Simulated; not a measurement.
Ta2O5: geometry relaxation (part 3 of 3)

The same run, continued: Ta2O5 (Cm, 21 atoms in the cell); DFT PBEsol, scalar-relativistic, plane waves, PAW; cutoff 420 eV, 4×4×4 k-mesh, Gaussian smearing of 0.02 eV. The structure derives from a Materials Project entry. The run did not end well. It belongs to a series of runs on one base structure; here: volume × 1.03, shape and atoms relaxed.

Geometry of the input (Å; fractional positions):
```
6.3777  -3.5147  0.0103
6.3777  3.5147  0.0103
-3.8016  0.0000  6.1274
Ta 0.7784  0.2503  0.9845
Ta 0.7900  0.7900  0.0255
Ta 0.2503  0.7784  0.9845
Ta 0.7400  0.7400  0.4717
Ta 0.3081  0.3081  0.5728
Ta 0.2428  0.2428  0.9786
O  0.9641  0.9641  0.0836
O  0.8317  0.8317  0.3208
O  0.6320  0.0934  0.6502
O  0.8740  0.4543  0.9658
O  0.5661  0.1626  0.0299
O  0.7140  0.7140  0.7071
O  0.8182  0.4282  0.2882
O  0.4729  0.4729  0.8624
O  0.2784  0.2784  0.2851
O  0.4543  0.8740  0.9658
O  0.1626  0.5661  0.0299
O  0.4282  0.8182  0.2882
O  0.0934  0.6320  0.6502
O  0.1928  0.1928  0.6588
O  0.0578  0.0578  0.8759
```

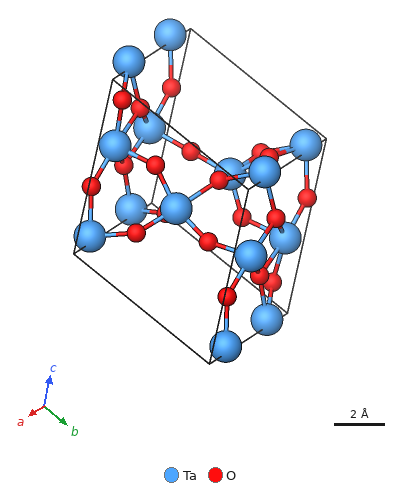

Figure 1. The geometry at step 6 of the log (ball-and-stick view of the reduced cell, seen slightly off an axis).

Output, continued
```
  k-point 23: bands = ["-60.1927", "-60.1869", "-60.1662", "-60.0389", "-59.9000", "-59.8349", "-27.0172", "-26.8471", "-26.8348", "-26.7512", "-26.7272", "-26.6985", "-26.6873", "-26.6838", "-26.6667", "-26.6412", "-26.6244", "-26.6010", "-26.4900", "-26.4621", "-26.4456", "-26.4332", "-26.4035", "-26.3864", "-10.9494", "-10.0197", "-9.9384", "-9.7126", "-9.5247", "-9.1326", "-8.9920", "-8.9678", "-8.9428", "-8.8392", "-8.7529", "-8.7128", "-8.6680", "-8.6306", "-8.5655", "1.1637", "1.3234", "1.7518", "1.9211", "2.1051", "2.2438", "2.5823", "2.6889", "2.9939", "2.9961", "3.3264", "3.3797", "3.5283", "3.6247", "3.7897", "4.0646", "4.1599", "4.2808", "4.2950", "4.5405", "4.5560", "4.5906", "4.8110", "5.0129", "5.0913", "5.2042", "5.2977", "5.3917", "5.5731", "5.6388", "5.7413", "5.7669", "5.8267", "5.9994", "6.1482", "6.1908", "6.2242", "6.3166", "6.5182", "6.6499", "6.9657", "7.1546", "7.1658", "7.2423", "7.3141", "10.8864", "10.9856", "10.9963", "11.0633", "11.4752", "11.7995", "11.9071", "12.1930", "12.2381", "12.3517", "12.4322", "12.6313", "12.7113", "12.8163", "12.8643", "13.1921", "13.5145", "14.1734", "14.2561", "14.2855", "14.7771"]
End of that report.
Error: SIGTERM received: cancelled by the caller after 1 completed SCF iterations
```

Trajectory as extended XYZ (Å, eV, eV/Å), 10 frames, from step=1 to step=10
```
21
Lattice="6.3777 -3.5147 0.0103 6.3777 3.5147 0.0103 -3.8016 0.0000 6.1274" Properties=species:S:1:pos:R:3:forces:R:3 step=1 energy=-67272.91950 pressure_GPa=-6.89
Ta    2.8185   -1.8562    6.0428    0.0675   0.0615   0.1087
Ta    9.9801    0.0000    0.1727   -0.1447   0.0000   0.0038
Ta    2.8185    1.8562    6.0428    0.0675  -0.0615   0.1087
Ta    7.6455    0.0000    2.9059   -0.1451   0.0000  -0.0907
Ta    1.7521    0.0000    3.5161   -0.0455   0.0000   0.1717
Ta   -0.6233    0.0000    6.0012    0.1246   0.0000   0.0675
O    11.9798    0.0000    0.5320    0.0055   0.0000  -0.3006
O     9.3889    0.0000    1.9829   -0.2502   0.0000  -0.3540
O     2.1544   -1.8929    3.9914   -0.1059   0.2126   0.0294
O     4.8005   -1.4751    5.9314   -0.0630  -0.0291   0.0815
O     4.5343   -1.4182    0.1907   -0.1174   0.0735  -0.1128
O     6.4194    0.0000    4.3472    0.3532   0.0000   0.0259
O     6.8534   -1.3706    1.7791    0.1590   0.2253  -0.2036
O     2.7536    0.0000    5.2938   -0.1487   0.0000  -0.0303
O     2.4674    0.0000    1.7528   -0.0992   0.0000   0.1499
O     4.8005    1.4751    5.9314   -0.0630   0.0291   0.0815
O     4.5343    1.4182    0.1907   -0.1174  -0.0735  -0.1128
O     6.8534    1.3706    1.7791    0.1590  -0.2253  -0.2036
O     2.1544    1.8929    3.9914   -0.1059  -0.2126   0.0294
O    -0.0459    0.0000    4.0410    0.5033   0.0000   0.1957
O    -2.5931    0.0000    5.3680   -0.0334   0.0000   0.3550
21
Lattice="6.3750 -3.5058 0.0269 6.3750 3.5058 0.0269 -3.7840 0.0000 6.1358" Properties=species:S:1:pos:R:3:forces:R:3 step=2 energy=-67272.97712 pressure_GPa=-4.40
Ta    2.8278   -1.8463    6.0658   -0.0016  -0.1079   0.1503
Ta    9.9674    0.0000    0.1709   -0.0886   0.0000  -0.0704
Ta    2.8278    1.8463    6.0658   -0.0016   0.1079   0.1503
Ta    7.6587    0.0000    2.9209   -0.0363   0.0000  -0.1334
Ta    1.7715    0.0000    3.5536   -0.0626   0.0000   0.1446
Ta   -0.6106    0.0000    6.0504    0.0834   0.0000  -0.0291
O    11.9622    0.0000    0.5264   -0.0117   0.0000  -0.0597
O     9.3695    0.0000    1.9655   -0.0611   0.0000   0.1516
O     2.1563   -1.8890    4.0183    0.0752   0.0544  -0.0731
O     4.8063   -1.4743    5.9651    0.0871   0.0580  -0.0796
O     4.5257   -1.4166    0.1943   -0.0638   0.0515   0.0847
O     6.4557    0.0000    4.3680   -0.0670   0.0000   0.0714
O     6.8682   -1.3454    1.7775   -0.0457  -0.0027  -0.0322
O     2.7627    0.0000    5.3205    0.0010   0.0000  -0.0332
O     2.4642    0.0000    1.7899    0.0246   0.0000  -0.0758
O     4.8063    1.4743    5.9651    0.0871  -0.0580  -0.0796
O     4.5257    1.4166    0.1943   -0.0638  -0.0515   0.0847
O     6.8682    1.3454    1.7775   -0.0457   0.0027  -0.0322
O     2.1563    1.8890    4.0183    0.0752  -0.0544  -0.0731
O    -0.0026    0.0000    4.1116    0.0798   0.0000  -0.1582
O    -2.5734    0.0000    5.4161    0.0359   0.0000   0.0916
21
Lattice="6.3745 -3.5088 0.0286 6.3745 3.5088 0.0286 -3.7821 0.0000 6.1301" Properties=species:S:1:pos:R:3:forces:R:3 step=3 energy=-67272.98631 pressure_GPa=-4.39
Ta    2.8284   -1.8494    6.0650   -0.0083  -0.0446   0.0621
Ta    9.9604    0.0000    0.1753   -0.0869   0.0000  -0.0449
Ta    2.8284    1.8494    6.0650   -0.0083   0.0446   0.0621
Ta    7.6519    0.0000    2.9210    0.0100   0.0000  -0.0702
Ta    1.7812    0.0000    3.5507    0.0278   0.0000   0.0684
Ta   -0.6035    0.0000    6.0399    0.0595   0.0000   0.0468
O    11.9564    0.0000    0.5241    0.0022   0.0000  -0.0484
O     9.3618    0.0000    1.9710   -0.0292   0.0000   0.0779
O     2.1662   -1.8891    4.0104    0.0168   0.0049  -0.0045
O     4.8084   -1.4755    5.9550    0.0481   0.0681  -0.0278
O     4.5232   -1.4176    0.2044   -0.0307   0.0558   0.0062
O     6.4498    0.0000    4.3690    0.0034   0.0000   0.0120
O     6.8603   -1.3449    1.7795   -0.0085  -0.0183  -0.0328
O     2.7653    0.0000    5.3201   -0.0197   0.0000   0.0040
O     2.4715    0.0000    1.7850   -0.0089   0.0000  -0.0411
O     4.8084    1.4755    5.9550    0.0481  -0.0681  -0.0278
O     4.5232    1.4176    0.2044   -0.0307  -0.0558   0.0062
O     6.8603    1.3449    1.7795   -0.0085   0.0183  -0.0328
O     2.1662    1.8891    4.0104    0.0168  -0.0049  -0.0045
O     0.0072    0.0000    4.0984   -0.0008   0.0000  -0.0639
O    -2.5692    0.0000    5.4213    0.0077   0.0000   0.0531
21
Lattice="6.3723 -3.5112 0.0299 6.3723 3.5112 0.0299 -3.7796 0.0000 6.1272" Properties=species:S:1:pos:R:3:forces:R:3 step=4 energy=-67272.98969 pressure_GPa=-4.25
Ta    2.8277   -1.8520    6.0664   -0.0222   0.0089  -0.0161
Ta    9.9511    0.0000    0.1751   -0.0992   0.0000  -0.0528
Ta    2.8277    1.8520    6.0664   -0.0222  -0.0089  -0.0161
Ta    7.6482    0.0000    2.9190    0.0271   0.0000  -0.0024
Ta    1.7880    0.0000    3.5535    0.0076   0.0000   0.0127
Ta   -0.5990    0.0000    6.0378    0.0737   0.0000   0.0581
O    11.9474    0.0000    0.5181   -0.0052   0.0000  -0.0106
O     9.3561    0.0000    1.9739    0.0080   0.0000   0.0353
O     2.1713   -1.8904    4.0087   -0.0035  -0.0092   0.0177
O     4.8085   -1.4733    5.9472    0.0145   0.0473   0.0054
O     4.5196   -1.4162    0.2092    0.0013   0.0313  -0.0125
O     6.4474    0.0000    4.3676    0.0267   0.0000  -0.0092
O     6.8564   -1.3461    1.7798    0.0009  -0.0125  -0.0032
O     2.7640    0.0000    5.3249   -0.0166   0.0000   0.0100
O     2.4725    0.0000    1.7842   -0.0122   0.0000  -0.0118
O     4.8085    1.4733    5.9472    0.0145  -0.0473   0.0054
O     4.5196    1.4162    0.2092    0.0013  -0.0313  -0.0125
O     6.8564    1.3461    1.7798    0.0009   0.0125  -0.0032
O     2.1713    1.8904    4.0087   -0.0035   0.0092   0.0177
O     0.0122    0.0000    4.0923   -0.0027   0.0000  -0.0211
O    -2.5651    0.0000    5.4301    0.0106   0.0000   0.0092
21
Lattice="6.3643 -3.5179 0.0239 6.3643 3.5179 0.0239 -3.7806 0.0000 6.1266" Properties=species:S:1:pos:R:3:forces:R:3 step=5 energy=-67272.99294 pressure_GPa=-3.98
Ta    2.8034   -1.8584    6.0608    0.0418   0.0548   0.0006
Ta    9.9099    0.0000    0.1520    0.0051   0.0000  -0.0361
Ta    2.8034    1.8584    6.0608    0.0418  -0.0548   0.0006
Ta    7.6517    0.0000    2.9049   -0.0030   0.0000   0.0041
Ta    1.7835    0.0000    3.5530   -0.0048   0.0000   0.0087
Ta   -0.5989    0.0000    6.0435    0.0954   0.0000  -0.0011
O    11.9143    0.0000    0.4938   -0.0075   0.0000   0.0047
O     9.3611    0.0000    1.9692   -0.0378   0.0000   0.0446
O     2.1701   -1.8925    4.0056   -0.0044   0.0044   0.0013
O     4.7943   -1.4677    5.9346   -0.0337  -0.0178  -0.0098
O     4.5165   -1.4088    0.2054   -0.0080   0.0159  -0.0051
O     6.4492    0.0000    4.3511   -0.0054   0.0000   0.0148
O     6.8520   -1.3455    1.7708   -0.0035  -0.0438  -0.0313
O     2.7485    0.0000    5.3240    0.0152   0.0000   0.0373
O     2.4741    0.0000    1.7831   -0.0045   0.0000   0.0052
O     4.7943    1.4677    5.9346   -0.0337   0.0178  -0.0098
O     4.5165    1.4088    0.2054   -0.0080  -0.0159  -0.0051
O     6.8520    1.3455    1.7708   -0.0035   0.0438  -0.0313
O     2.1701    1.8925    4.0056   -0.0044  -0.0044   0.0013
O     0.0085    0.0000    4.0862   -0.0077   0.0000   0.0102
O    -2.5672    0.0000    5.4489   -0.0293   0.0000  -0.0039
21
Lattice="6.3721 -3.5180 0.0242 6.3721 3.5180 0.0242 -3.7849 0.0000 6.1189" Properties=species:S:1:pos:R:3:forces:R:3 step=6 energy=-67272.99307 pressure_GPa=-3.92
Ta    2.8163   -1.8593    6.0492    0.0029  -0.0060   0.0148
Ta    9.9224    0.0000    0.1530   -0.0005   0.0000  -0.0015
Ta    2.8163    1.8593    6.0492    0.0029   0.0060   0.0148
Ta    7.6560    0.0000    2.9013    0.0012   0.0000  -0.0436
Ta    1.7780    0.0000    3.5522    0.1013   0.0000  -0.0903
Ta   -0.5849    0.0000    6.0371   -0.0952   0.0000   0.0661
O    11.9304    0.0000    0.4833    0.0082   0.0000   0.0032
O     9.3672    0.0000    1.9707   -0.0086   0.0000   0.0011
O     2.1667   -1.8926    4.0041   -0.0018  -0.0023  -0.0031
O     4.8004   -1.4646    5.9237   -0.0064   0.0124   0.0132
O     4.5216   -1.4085    0.2076    0.0202   0.0006   0.0081
O     6.4532    0.0000    4.3458   -0.0122   0.0000  -0.0018
O     6.8616   -1.3514    1.7689   -0.0050   0.0096   0.0078
O     2.7526    0.0000    5.3189    0.0005   0.0000   0.0025
O     2.4749    0.0000    1.7864   -0.0031   0.0000   0.0009
O     4.8004    1.4646    5.9237   -0.0064  -0.0124   0.0132
O     4.5216    1.4085    0.2076    0.0202  -0.0006   0.0081
O     6.8616    1.3514    1.7689   -0.0050  -0.0096   0.0078
O     2.1667    1.8926    4.0041   -0.0018   0.0023  -0.0031
O     0.0014    0.0000    4.0823   -0.0118   0.0000  -0.0119
O    -2.5625    0.0000    5.4430    0.0006   0.0000  -0.0061
21
Lattice="6.3679 -3.5172 0.0243 6.3679 3.5172 0.0243 -3.7824 0.0000 6.1242" Properties=species:S:1:pos:R:3:forces:R:3 step=7 energy=-67272.99385 pressure_GPa=-3.95
Ta    2.8119   -1.8576    6.0565   -0.0218  -0.0235  -0.0095
Ta    9.9157    0.0000    0.1531    0.0304   0.0000  -0.0012
Ta    2.8119    1.8576    6.0565   -0.0218   0.0235  -0.0095
Ta    7.6499    0.0000    2.9032    0.0013   0.0000  -0.0043
Ta    1.7850    0.0000    3.5517   -0.0633   0.0000   0.0518
Ta   -0.5902    0.0000    6.0435    0.0126   0.0000  -0.0400
O    11.9224    0.0000    0.4883   -0.0126   0.0000  -0.0050
O     9.3592    0.0000    1.9710    0.0033   0.0000  -0.0179
O     2.1684   -1.8925    4.0058   -0.0024  -0.0023  -0.0015
O     4.7964   -1.4660    5.9316    0.0154   0.0096   0.0056
O     4.5195   -1.4080    0.2078   -0.0098   0.0055  -0.0010
O     6.4478    0.0000    4.3498   -0.0040   0.0000   0.0156
O     6.8548   -1.3501    1.7700    0.0070   0.0064   0.0200
O     2.7525    0.0000    5.3234    0.0006   0.0000  -0.0061
O     2.4759    0.0000    1.7851    0.0090   0.0000  -0.0253
O     4.7964    1.4660    5.9316    0.0154  -0.0096   0.0056
O     4.5195    1.4080    0.2078   -0.0098  -0.0055  -0.0010
O     6.8548    1.3501    1.7700    0.0070  -0.0064   0.0200
O     2.1684    1.8925    4.0058   -0.0024   0.0023  -0.0015
O     0.0077    0.0000    4.0856    0.0335   0.0000   0.0032
O    -2.5644    0.0000    5.4468    0.0119   0.0000   0.0017
21
Lattice="6.3680 -3.5169 0.0270 6.3680 3.5169 0.0270 -3.7798 0.0000 6.1230" Properties=species:S:1:pos:R:3:forces:R:3 step=8 energy=-67272.99368 pressure_GPa=-3.95 accepted=F
Ta    2.8119   -1.8571    6.0580    0.0059  -0.0165  -0.0029
Ta    9.9151    0.0000    0.1572    0.0009   0.0000  -0.0081
Ta    2.8119    1.8571    6.0580    0.0059   0.0165  -0.0029
Ta    7.6496    0.0000    2.9063    0.0086   0.0000   0.0009
Ta    1.7866    0.0000    3.5547   -0.0285   0.0000  -0.0093
Ta   -0.5895    0.0000    6.0433   -0.0006   0.0000  -0.0169
O    11.9189    0.0000    0.4940   -0.0016   0.0000  -0.0054
O     9.3593    0.0000    1.9745   -0.0026   0.0000  -0.0046
O     2.1683   -1.8938    4.0070    0.0002   0.0041   0.0034
O     4.8019   -1.4694    5.9365    0.0075   0.0075   0.0006
O     4.5231   -1.4040    0.2084   -0.0048  -0.0038   0.0033
O     6.4474    0.0000    4.3527   -0.0063   0.0000   0.0109
O     6.8553   -1.3503    1.7729   -0.0003   0.0032   0.0029
O     2.7653    0.0000    5.3184   -0.0183   0.0000   0.0268
O     2.4775    0.0000    1.7876   -0.0005   0.0000  -0.0081
O     4.8019    1.4694    5.9365    0.0075  -0.0075   0.0006
O     4.5231    1.4040    0.2084   -0.0048   0.0038   0.0033
O     6.8553    1.3503    1.7729   -0.0003  -0.0032   0.0029
O     2.1683    1.8938    4.0070    0.0002  -0.0041   0.0034
O     0.0093    0.0000    4.0862    0.0146   0.0000   0.0017
O    -2.5655    0.0000    5.4480    0.0174   0.0000  -0.0023
21
Lattice="6.3662 -3.5173 0.0249 6.3662 3.5173 0.0249 -3.7808 0.0000 6.1254" Properties=species:S:1:pos:R:3:forces:R:3 step=9 energy=-67272.99394 pressure_GPa=-3.95
Ta    2.8109   -1.8582    6.0587    0.0060   0.0251  -0.0055
Ta    9.9148    0.0000    0.1539   -0.0120   0.0000  -0.0001
Ta    2.8109    1.8582    6.0587    0.0060  -0.0251  -0.0055
Ta    7.6486    0.0000    2.9047    0.0020   0.0000  -0.0091
Ta    1.7841    0.0000    3.5525    0.0238   0.0000   0.0075
Ta   -0.5907    0.0000    6.0427    0.0095   0.0000   0.0172
O    11.9192    0.0000    0.4904    0.0044   0.0000   0.0044
O     9.3573    0.0000    1.9708   -0.0076   0.0000   0.0115
O     2.1678   -1.8924    4.0069    0.0042   0.0006   0.0030
O     4.7964   -1.4660    5.9346   -0.0086  -0.0052  -0.0048
O     4.5182   -1.4079    0.2080    0.0032  -0.0033  -0.0042
O     6.4467    0.0000    4.3523    0.0018   0.0000  -0.0039
O     6.8532   -1.3500    1.7720    0.0004  -0.0019  -0.0010
O     2.7516    0.0000    5.3254   -0.0009   0.0000  -0.0101
O     2.4748    0.0000    1.7837   -0.0046   0.0000   0.0110
O     4.7964    1.4660    5.9346   -0.0086   0.0052  -0.0048
O     4.5182    1.4079    0.2080    0.0032   0.0033  -0.0042
O     6.8532    1.3500    1.7720    0.0004   0.0019  -0.0010
O     2.1678    1.8924    4.0069    0.0042  -0.0006   0.0030
O     0.0091    0.0000    4.0865   -0.0172   0.0000   0.0020
O    -2.5632    0.0000    5.4468   -0.0099   0.0000  -0.0053
21
Lattice="6.3673 -3.5174 0.0249 6.3673 3.5174 0.0249 -3.7814 0.0000 6.1240" Properties=species:S:1:pos:R:3:forces:R:3 step=10 energy=-67272.99402 pressure_GPa=-3.95
Ta    2.8119   -1.8582    6.0564   -0.0002   0.0017  -0.0011
Ta    9.9160    0.0000    0.1539   -0.0003   0.0000  -0.0027
Ta    2.8119    1.8582    6.0564   -0.0002  -0.0017  -0.0011
Ta    7.6493    0.0000    2.9032    0.0001   0.0000  -0.0027
Ta    1.7840    0.0000    3.5527    0.0007   0.0000   0.0016
Ta   -0.5899    0.0000    6.0426    0.0001   0.0000  -0.0002
O    11.9213    0.0000    0.4895    0.0008   0.0000   0.0012
O     9.3585    0.0000    1.9713   -0.0004   0.0000  -0.0007
O     2.1683   -1.8925    4.0064   -0.0004   0.0005   0.0015
O     4.7970   -1.4659    5.9330    0.0005  -0.0004  -0.0001
O     4.5192   -1.4078    0.2079    0.0002  -0.0007  -0.0001
O     6.4480    0.0000    4.3512   -0.0013   0.0000   0.0016
O     6.8543   -1.3505    1.7715    0.0007   0.0011   0.0003
O     2.7531    0.0000    5.3235   -0.0017   0.0000  -0.0008
O     2.4750    0.0000    1.7846   -0.0002   0.0000   0.0008
O     4.7970    1.4659    5.9330    0.0005   0.0004  -0.0001
O     4.5192    1.4078    0.2079    0.0002   0.0007  -0.0001
O     6.8543    1.3505    1.7715    0.0007  -0.0011   0.0003
O     2.1683    1.8925    4.0064   -0.0004  -0.0005   0.0015
O     0.0080    0.0000    4.0858    0.0012   0.0000   0.0010
O    -2.5633    0.0000    5.4456   -0.0005   0.0000  -0.0001
```

Outcome

```csv
quantity,value
outcome,stopped at the time limit
space group (tolerance 0.01 Å),Cm (8)
final cell,"a = 7.274 Å, b = 7.274 Å, c = 7.197 Å, α = 117.19°, β = 117.19°, γ = 57.83°"
wall time,6.4 min (CPU time 24 min)
peak memory,1.2 GiB
```

What went wrong

The run was cut off by its time limit, so the output is incomplete.

Hardware used: 4 threads of Intel Xeon at 2.5 GHz (Skylake/Cascade Lake). The host was shared, and the program was a development build.
